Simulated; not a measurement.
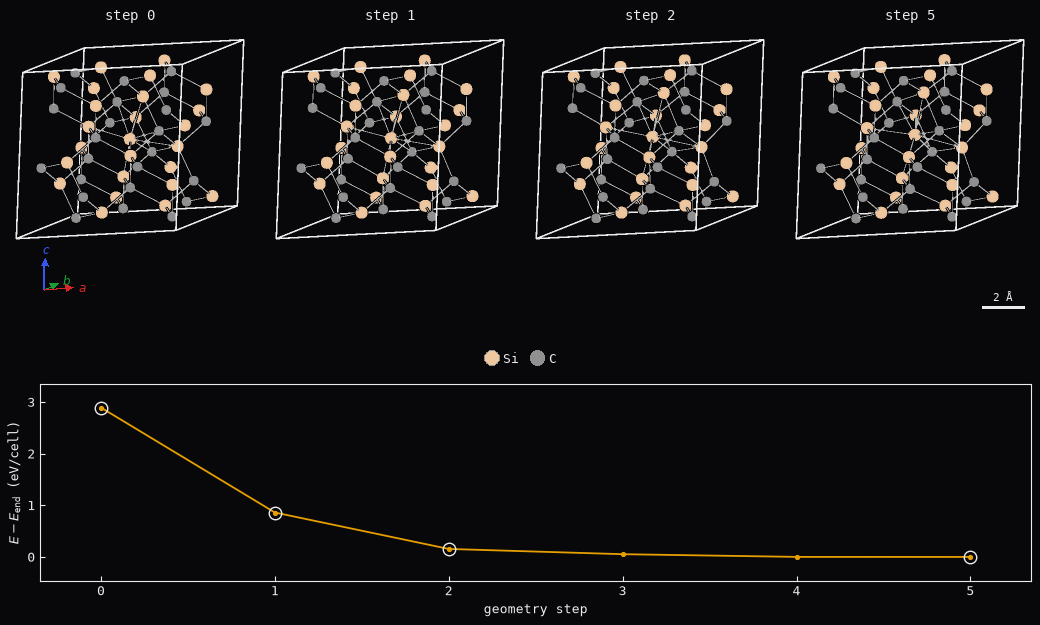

Frames of a relaxation of a defect cell of composition Si$_{25}$C$_{24}$, marked on the history of the run. A ball-and-stick model of the cell of the calculation (origin shifted), seen slightly off an axis.

Case: Si interstitial, charge +0, atoms relaxed at the host's cell.

Computed with DFT PBE, scalar-relativistic, plane waves, PAW. (plane-wave cutoff 420 eV; k-point mesh 2 × 2 × 2; occupations gaussian; smearing width 0.01 eV; mesh shifted by (0.5, 0.5, 0.5); no spin polarisation; atoms relaxed in a fixed cell; force threshold 0.025 eV/Å; at most 45 steps)

What happens along the run?

The largest move is that of a Si atom, 0.33 Å along [1 1 1]. Largest moves by element: Si 0.33 Å, C 0.08 Å. The cell stays as it was. Some distances before and after: C–Si 2.458 → 2.777 Å, Si–Si 3.092 → 3.410 Å, Si–Si 2.076 → 2.332 Å, C–Si 1.893 → 2.028 Å. Among the angles between lasting bonds that change: C–Si–Si 129.6° → 117.1°, C–Si–Si 168.8° → 156.7°, C–Si–C 109.4° → 120.7°. The energy falls by 2.892 eV per cell of the calculation in 5 geometry steps. Largest force component: 5.4 eV/Å at the start, 0.019 eV/Å at the end. Cost: 54 s on 4 threads of Arm Neoverse V1, on a shared host, peak memory 1 GiB. From step 0 to 1: Si atoms move most (0.09 Å), energy −2.032 eV per cell of the calculation. From step 1 to 2: Si atoms move most (0.11 Å), energy −0.706 eV per cell of the calculation. From step 2 to 5: a Si atom moves most (0.15 Å), energy −0.155 eV per cell of the calculation.

```tsv
step	E − E(0), meV/atom	largest force component, eV/Å
0	0.00	5.4090
1	-41.46	2.4612
2	-55.86	1.2416
3	-57.94	0.5669
4	-59.00	0.0723
5	-59.02	0.0189
```

Limits of the set-up: the k-point mesh may be coarse for a cell with partly filled bands; the periodic images lie only 8.0 Å apart, so the values are limited by the cell's size.
